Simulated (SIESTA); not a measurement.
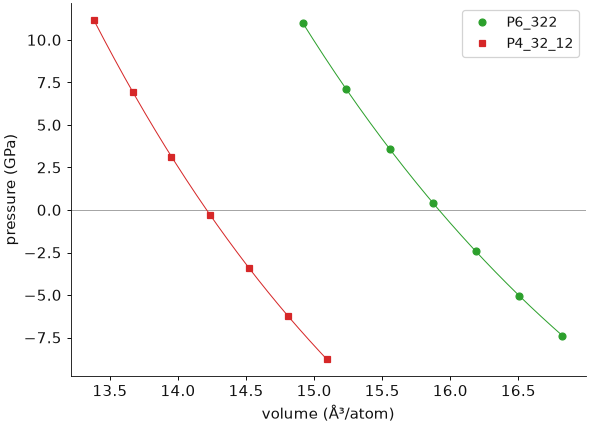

The plot gives the computed pressure against volume, with one curve for each structure, for SiO₂.

Calculation (SIESTA 5.4.2): DFT in numerical atomic orbitals with pseudopotentials, no spin polarisation; energies at scaled volumes of the given cell, shape and fractions fixed, counted from the fit's minimum, third-order Birch-Murnaghan fit. Level: LDA.

- occupations: Fermi–Dirac
- smearing width: 0.05 eV
- potentials: PseudoDojo 0.4 standard, converted to PSML, two zetas on semicore shells

Settings that differ: P6_322: k mesh 4×4×2; P4_32_12: k mesh 4×4×3.

Give the values behind the plot as a table.

P6_322:
```
volume (Å³/atom)  pressure (GPa)
           14.92           10.97
           15.24            7.10
           15.55            3.60
           15.87            0.43
           16.19           -2.44
           16.51           -5.04
           16.82           -7.39
```

P4_32_12:
```
volume (Å³/atom)  pressure (GPa)
           13.38           11.16
           13.67            6.95
           13.95            3.14
           14.24           -0.30
           14.52           -3.41
           14.81           -6.22
           15.09           -8.76
```

Note: mulliken charges mean little with such far-reaching orbitals; the atomic fractions, and in a volume scan the shape, are frozen while scaling, which makes layered, chain and framework solids too stiff.

Cost: of two timed runs behind this (LDA equation of state; inputs of 12 atoms), the shorter took 46 min of wall time and the longer 51 min, on one thread of Intel Xeon at 2.5 GHz (Skylake/Cascade Lake). The hosts were shared with other jobs, which can slow a run.
